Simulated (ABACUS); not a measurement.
# WO3 (P6/mmm) in ABACUS: single point with LDA

Aim: the single point of WO3 with LDA.

All numbers are computed with ABACUS 3.10.1; they aren't measurements. Logs are shortened: lines on timing, memory, paths and dates and some standing lists are left out, and cuts for length are marked.

### Step 1. The structure

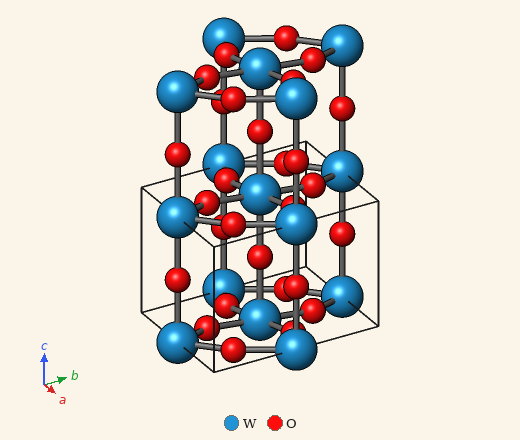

The structure, seen slightly off an axis (tungsten blue, oxygen red).

### Step 2. Single point, LDA

run_abacus.py reads:

```python
"""ABACUS run from a structure file: ASE reads it, the script writes STRU, KPT and INPUT."""
import re
import subprocess
from ase.io import read
from ase.units import Bohr

atoms = read("POSCAR")
atoms = atoms[(-atoms.numbers).argsort(kind="stable")]  # ABACUS lists atoms element by element
pseudo = {'W': 'W.upf', 'O': 'O.upf'}
orbital = {}
magmoms = None
kmesh = [3, 3, 6]
params = {
    'suffix': 'WO3',
    'calculation': 'scf',
    'basis_type': 'pw',
    'pseudo_dir': './',
    'symmetry': 1,
    'dft_functional': 'pz',
    'ecutwfc': 124,
    'pseudo_rcut': 7,
    'nspin': 1,
    'nbands': 89,
    'ks_solver': 'dav',
    'smearing_method': 'fd',
    'smearing_sigma': 0.00367493,
    'scf_thr': 1e-08,
    'scf_nmax': 100,
    'mixing_type': 'broyden',
    'mixing_beta': 0.7,
    'cal_force': 1,
    'cal_stress': 1,
    'out_chg': 1,
    'out_pot': 2,
    'out_elf': 1,
}

symbols = atoms.get_chemical_symbols()
elements = list(dict.fromkeys(symbols))
lines = ["ATOMIC_SPECIES"] + [f"{e} {atoms.get_masses()[symbols.index(e)]:.4f} {pseudo[e]}" for e in elements]
if orbital:
    lines += ["", "NUMERICAL_ORBITAL"] + [orbital[e] for e in elements]
lines += ["", "LATTICE_CONSTANT", f"{1 / Bohr:.10f}", "", "LATTICE_VECTORS"]
lines += [" ".join(f"{x:.10f}" for x in v) for v in atoms.cell]
lines += ["", "ATOMIC_POSITIONS", "Direct"]
for e in elements:
    lines += ["", e, "0.0", str(symbols.count(e))]
    for i, p in enumerate(atoms.get_scaled_positions(wrap=False)):
        if symbols[i] == e:
            mag = "" if magmoms is None else " mag " + " ".join(str(x) for x in (magmoms[i] if isinstance(magmoms[i], list) else [magmoms[i]]))
            lines.append(" ".join(f"{x:.10f}" for x in p) + " 1 1 1" + mag)
open("STRU", "w").write("\n".join(lines) + "\n")
open("KPT", "w").write("K_POINTS\n0\nGamma\n%d %d %d 0 0 0\n" % tuple(kmesh))
open("INPUT", "w").write("INPUT_PARAMETERS\n" + "".join(f"{k:<20s}{v}\n" for k, v in params.items()))

done = subprocess.run(['mpirun', '-np', '4', 'abacus'])
if done.returncode:
    raise SystemExit(done.returncode)
log = open("OUT.WO3/running_scf.log").read()
print("final energy (eV):", re.findall(r"FINAL_ETOT_IS (\S+)", log))
```

POSCAR reads:

```
WO3
1.0
    7.2980000000      0.0000000000      0.0000000000
   -3.6490000000      6.3202533968      0.0000000000
    0.0000000000      0.0000000000      3.8990000000
W O
3 9
Direct
    0.0000000000      0.5000000000      0.0000000000
    0.5000000000      0.5000000000      0.0000000000
    0.5000000000      0.0000000000      0.0000000000
    0.4240000000      0.2120000000      0.0000000000
    0.2120000000      0.7880000000      0.0000000000
    0.7880000000      0.5760000000      0.0000000000
    0.5760000000      0.7880000000      0.0000000000
    0.7880000000      0.2120000000      0.0000000000
    0.2120000000      0.4240000000      0.0000000000
    0.0000000000      0.5000000000      0.5000000000
    0.5000000000      0.5000000000      0.5000000000
    0.5000000000      0.0000000000      0.5000000000
```

Potentials or basis: PseudoDojo NC SR 0.4.1 LDA stringent, plane waves.

Run with:

```sh
$ OMP_NUM_THREADS=1 python run_abacus.py > log
```

running log:

```text
ABACUS v3.10.1

               Atomic-orbital Based Ab-initio Computation at UStc

 ------------------------------------------------------------------------------------

 READING GENERAL INFORMATION
                           global_out_dir = OUT.WO3/
                           global_in_card = INPUT
                               pseudo_dir = ./
                              orbital_dir =
                                    DSIZE = 4
                                    GSIZE = 1

 READING UNITCELL INFORMATION
                                    ntype = 2
                  lattice constant (Bohr) = 1.88973
              lattice constant (Angstrom) = 1

 READING ATOM TYPE 1
                               atom label = W
                      L=0, number of zeta = 1
                      L=1, number of zeta = 1
                      L=2, number of zeta = 1
             number of atom for this type = 3

 READING ATOM TYPE 2
                               atom label = O
                      L=0, number of zeta = 1
                      L=1, number of zeta = 1
                      L=2, number of zeta = 1
             number of atom for this type = 9

                        TOTAL ATOM NUMBER = 12
DIRECT COORDINATES
    atom                   x                   y                   z     mag                  vx                  vy                  vz
taud_W1            0.0000000000        0.5000000000        0.0000000000  0.0000        0.0000000000        0.0000000000        0.0000000000
taud_W2            0.5000000000        0.5000000000        0.0000000000  0.0000        0.0000000000        0.0000000000        0.0000000000
taud_W3            0.5000000000        0.0000000000        0.0000000000  0.0000        0.0000000000        0.0000000000        0.0000000000
taud_O1            0.4240000000        0.2120000000        0.0000000000  0.0000        0.0000000000        0.0000000000        0.0000000000
taud_O2            0.2120000000        0.7880000000        0.0000000000  0.0000        0.0000000000        0.0000000000        0.0000000000
taud_O3            0.7880000000        0.5760000000        0.0000000000  0.0000        0.0000000000        0.0000000000        0.0000000000
taud_O4            0.5760000000        0.7880000000        0.0000000000  0.0000        0.0000000000        0.0000000000        0.0000000000
taud_O5            0.7880000000        0.2120000000        0.0000000000  0.0000        0.0000000000        0.0000000000        0.0000000000
taud_O6            0.2120000000        0.4240000000        0.0000000000  0.0000        0.0000000000        0.0000000000        0.0000000000
taud_O7            0.0000000000        0.5000000000        0.5000000000  0.0000        0.0000000000        0.0000000000        0.0000000000
taud_O8            0.5000000000        0.5000000000        0.5000000000  0.0000        0.0000000000        0.0000000000        0.0000000000
taud_O9            0.5000000000        0.0000000000        0.5000000000  0.0000        0.0000000000        0.0000000000        0.0000000000

                          Volume (Bohr^3) = 1213.64
                             Volume (A^3) = 179.842

 Lattice vectors: (Cartesian coordinate: in unit of a_0)
               +7.298                  +0                  +0
               -3.649            +6.32025                  +0
                   +0                  +0              +3.899
 Reciprocal vectors: (Cartesian coordinate: in unit of 2 pi/a_0)
            +0.137024          +0.0791108                  -0
                   -0           +0.158222                  -0
                   +0                  -0           +0.256476
 The esolver type has been set to : ksdft_pw

                PAO radial cut off (Bohr) = 7

 Read in pseudopotential file is W.upf
                     pseudopotential type = NC
          exchange-correlation functional = SLAPWNOGXNOGC
                 nonlocal core correction = 1
                        valence electrons = 28
                                     lmax = 3
                           number of zeta = 5
                     number of projectors = 8
                           L of projector = 0
                           L of projector = 0
                           L of projector = 1
                           L of projector = 1
                           L of projector = 2
                           L of projector = 2
                           L of projector = 3
                           L of projector = 3
 XC functional updated to : pz
          exchange-correlation functional = PZ
                PAO radial cut off (Bohr) = 7

 Read in pseudopotential file is O.upf
                     pseudopotential type = NC
          exchange-correlation functional = SLA PW NOGXNOGC
                 nonlocal core correction = 1
                        valence electrons = 6
                                     lmax = 2
                           number of zeta = 2
                     number of projectors = 5
                           L of projector = 0
                           L of projector = 0
                           L of projector = 1
                           L of projector = 1
                           L of projector = 2
 XC functional updated to : pz
          exchange-correlation functional = PZ
     initial pseudo atomic orbital number = 87
[... 118 lines left out ...]
       6  0.33333333  0.33333333  0.16666667  0.0741      13
       7  0.00000000  0.00000000  0.33333333  0.0370      18
       8 -0.33333333  0.33333333  0.33333333  0.2222      19
       9  0.33333333  0.33333333  0.33333333  0.0741      22
      10  0.00000000  0.00000000  0.50000000  0.0185      27
      11 -0.33333333  0.33333333  0.50000000  0.1111      28
      12  0.33333333  0.33333333  0.50000000  0.0370      31

                               nkstot now = 12
[... K-POINTS DIRECT COORDINATES: 12 rows ...]

           k-point number in this process = 12
       minimum distributed K point number = 12
[... stars of the k points ...]

[... K-POINTS CARTESIAN COORDINATES: 12 rows ...]

[... K-POINTS DIRECT COORDINATES: 12 rows ...]

 SETUP PLANE WAVES FOR WAVE FUNCTIONS
     energy cutoff for wavefunc (unit:Ry) = 124
              fft grid for wave functions = [ 100, 100, 54 ]
                    number of plane waves = 32403
                         number of sticks = 1789

 PARALLEL PW FOR WAVE FUNCTIONS
     PROC   COLUMNS(POT)             PW
        1            447           8101
        2            447           8101
        3            447           8101
        4            448           8100
 --------------- sum -------------------
        4           1789          32403

 SETUP NONLOCAL PSEUDOPOTENTIALS IN PLANE WAVE BASIS
 W non-local projectors:
 projector 1 L=0
 projector 2 L=0
 projector 3 L=1
 projector 4 L=1
 projector 5 L=2
 projector 6 L=2
 projector 7 L=3
 projector 8 L=3
 O non-local projectors:
 projector 1 L=0
 projector 2 L=0
 projector 3 L=1
 projector 4 L=1
 projector 5 L=2
      TOTAL NUMBER OF NONLOCAL PROJECTORS = 213

 Init Non-Local PseudoPotential table :
 Init Non-Local-Pseudopotential done.

                                     npwx = 7117

 Make real space PAO into reciprocal space.
       max mesh points in Pseudopotential = 701
     dq(describe PAO in reciprocal space) = 0.01
                                    max q = 1341

 number of pseudo atomic orbitals for W is 5
WARNING: norm of atomic wavefunction # 4 of atomic type W is 0.999384, renormalized
WARNING: norm of atomic wavefunction # 5 of atomic type W is 0.996631, renormalized

 number of pseudo atomic orbitals for O is 2
WARNING: norm of atomic wavefunction # 2 of atomic type O is 0.99998, renormalized

 -------------------------------------------
 SELF-CONSISTENT
 -------------------------------------------
                                 init_chg = atomic

 PW ALGORITHM --------------- ION=   1  ELEC=   1--------------------------------

 Density error is 5.48611332874
                          Error Threshold = 0.01
----------------------------------------------------------
     Energy           Rydberg                 eV
----------------------------------------------------------
 E_KohnSham     -2345.3773384676     -31910.4957632343
 E_Harris       -2392.5482060849     -32552.2883424332
 E_Fermi        0.4220453257         5.7422212440
----------------------------------------------------------
[... 135 lines left out ...]
 Density error is 5.32762212157e-09
                          Error Threshold = 1.62456663351e-11
----------------------------------------------------------
     Energy           Rydberg                 eV
----------------------------------------------------------
 E_KohnSham     -2348.0505462979     -31946.8666216644
 E_KS(sigma->0) -2348.0505259207     -31946.8663444177
 E_Harris       -2348.0525405004     -31946.8937541806
 E_band         -146.4644093941      -1992.7505219640
 E_one_elec     -2164.1825658425     -29445.2144077178
 E_Hartree      1159.2133759362      15771.9071105485
 E_xc           -361.7481688376      -4921.8363372573
 E_Ewald        -981.3331467996      -13351.7224327446
 E_entropy(-TS) -0.0000407545        -0.0005544932
 E_descf        0.0000000000         0.0000000000
 E_exx          0.0000000000         0.0000000000
 E_Fermi        0.4754247378         6.4684854041
----------------------------------------------------------

 charge density convergence is achieved
 final etot is -31946.866622 eV
 EFERMI = 6.4684854041 eV
The vacuum level is 11.137540829 eV

 STATE ENERGY(eV) AND OCCUPATIONS    NSPIN == 1
 1/12 kpoint (Cartesian) = 0.0000 0.0000 0.0000 (7087 pws)
       1       -68.5791      0.0370370
       2       -68.5772      0.0370370
       3       -68.5772      0.0370370
       4       -32.9184      0.0370370
       5       -32.9015      0.0370370
       6       -32.9015      0.0370370
[... 536 lines left out ...]
      88        17.5906        0.00000
      89        17.5906        0.00000

[... levels at 6 further k points ...]

------------------------------------------------------------------------------------------
 TOTAL-FORCE (eV/Angstrom)
------------------------------------------------------------------------------------------
                        W1         0.0000000000         0.0000000000         0.0000000000
                        W2         0.0000000000         0.0000000000         0.0000000000
                        W3         0.0000000000         0.0000000000         0.0000000000
                        O1         0.3146977717         0.1816908432         0.0000000000
                        O2         0.3146977717        -0.1816908432         0.0000000000
                        O3         0.0000000000        -0.3633816864         0.0000000000
                        O4        -0.3146977717        -0.1816908432         0.0000000000
                        O5        -0.3146977717         0.1816908432         0.0000000000
                        O6         0.0000000000         0.3633816864         0.0000000000
                        O7         0.0000000000         0.0000000000         0.0000000000
                        O8         0.0000000000         0.0000000000         0.0000000000
                        O9         0.0000000000         0.0000000000         0.0000000000
------------------------------------------------------------------------------------------

----------------------------------------------------------------
 TOTAL-STRESS (KBAR)
----------------------------------------------------------------
        -0.4425729506        -0.0000000000        -0.0000000000
         0.0000000000        -0.4425729506         0.0000000000
        -0.0000000000         0.0000000000      -175.5234709391
----------------------------------------------------------------
 TOTAL-PRESSURE: -58.802872 KBAR

 --------------------------------------------
 !FINAL_ETOT_IS -31946.8666216643505322 eV
 --------------------------------------------
```

It took 3.2 min on 4 MPI ranks of Intel Xeon 6975P-C (Granite Rapids), shared host; peak memory 1.4 GiB.

What came out:

- Free energy: -31946.8666 eV
- Pressure: -5.9 GPa
- Largest force: 0.363 eV/Å
- Band gap on the k mesh: 0.52 eV, indirect (least direct gap 1.41 eV)

Forces on the atoms (eV/Å):
```
W    0.000  0.000  0.000
W    0.000  0.000  0.000
W    0.000  0.000  0.000
O    0.315  0.182  0.000
O    0.315 -0.182  0.000
O    0.000 -0.363  0.000
O   -0.315 -0.182  0.000
O   -0.315  0.182  0.000
O    0.000  0.363  0.000
O    0.000  0.000  0.000
O    0.000  0.000  0.000
O    0.000  0.000  0.000
```

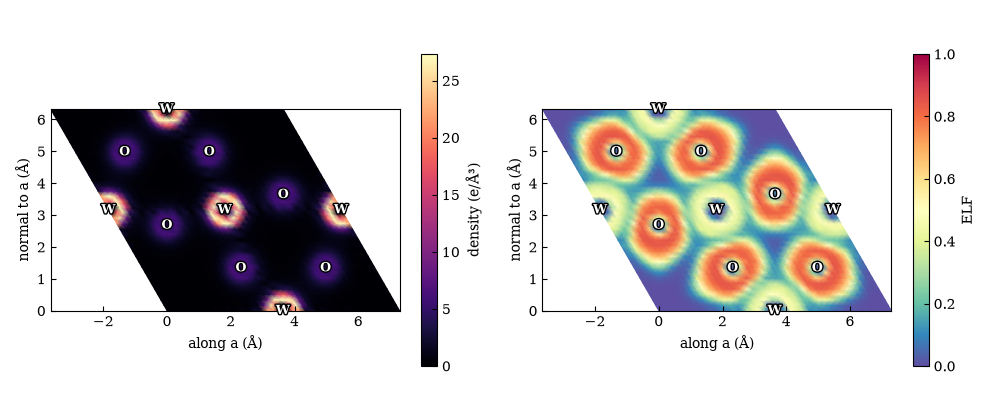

Density (left) and ELF (right) in the ab plane at z = 0.000 (fractional), which holds W and O. Only atoms in the plane are labelled. Both are smooth pseudo-fields of the valence electrons: close to the nuclei they are not physical.

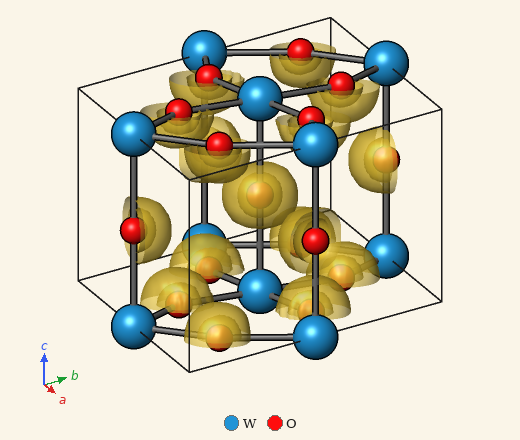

Surface of ELF = 0.80, just under the lower of the main maxima, in one cell; it is cut at the cell's faces.

The highest ELF values outside the cores: 0.86 beside O, off the lines to its neighbours, 0.5 Å from O; 0.86 in the shell around O, 0.5 Å from O.

Caveat: spin-orbit coupling is left out, which moves the levels of the heavy elements; an odd mesh through Γ misses points on the zone boundary, where band edges often lie.
